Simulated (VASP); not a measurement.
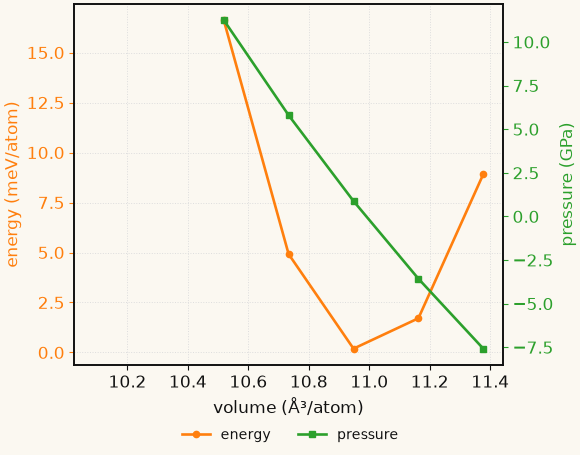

The figure shows the energy and pressure against volume for HfSiO₄, space group I4_1/amd (No. 141).

The given structure:
```xyz
12
Lattice="-3.2862 3.2862 2.9816 3.2862 -3.2862 2.9816 3.2862 3.2862 -2.9816" Properties=species:S:1:pos:R:3 pbc="T T T"
Hf    0.0000    0.0000    0.0000
Hf    0.0000    3.2862    1.4908
Si    0.0000    0.0000    2.9816
Si    3.2862    0.0000    1.4908
O     2.0736    3.2862    1.0746
O     3.2863   -1.2126    2.5654
O     1.2126    0.0000    4.0562
O     3.2862    1.2126    2.5654
O     2.0736    0.0000    0.4162
O     0.0000    1.2126    1.9070
O     4.4989    0.0000    0.4162
O     3.2862    2.0736   -1.0746
```

Calculation (VASP 6.6.1): plane-wave DFT, no spin polarisation; energies at scaled volumes of the given cell, shape and fractions fixed, counted from the fit's minimum, third-order Birch-Murnaghan fit. Level: PBE.

k mesh 6×6×6; occupations Fermi–Dirac; smearing width 0.05 eV; potentials VASP PAW PBE potentials, recommended; wave cutoff 520 eV.

The points at volume 10.09 Å³/atom and 10.30 Å³/atom are left out of the plot. What values does the calculation give there?

```csv
volume (Å³/atom),energy (meV/atom),pressure (GPa)
10.09,63.98,24.00
10.30,36.04,17.30
```

Limits of the calculation: shape and atomic fractions are frozen while scaling, which makes layered, chain and framework solids too stiff.

Wall times with 12 atoms in the input: PBE equation of state (7 runs), 90 s to 14 min each; PBE single point, 2.1 min. They ran on one MPI rank of Intel Xeon 6975P-C (Granite Rapids). Launch command: `mpirun -np 1 vasp_std > vasp.out`. The times give a sense of scale, and aren't a controlled comparison. The hosts were shared with other jobs.
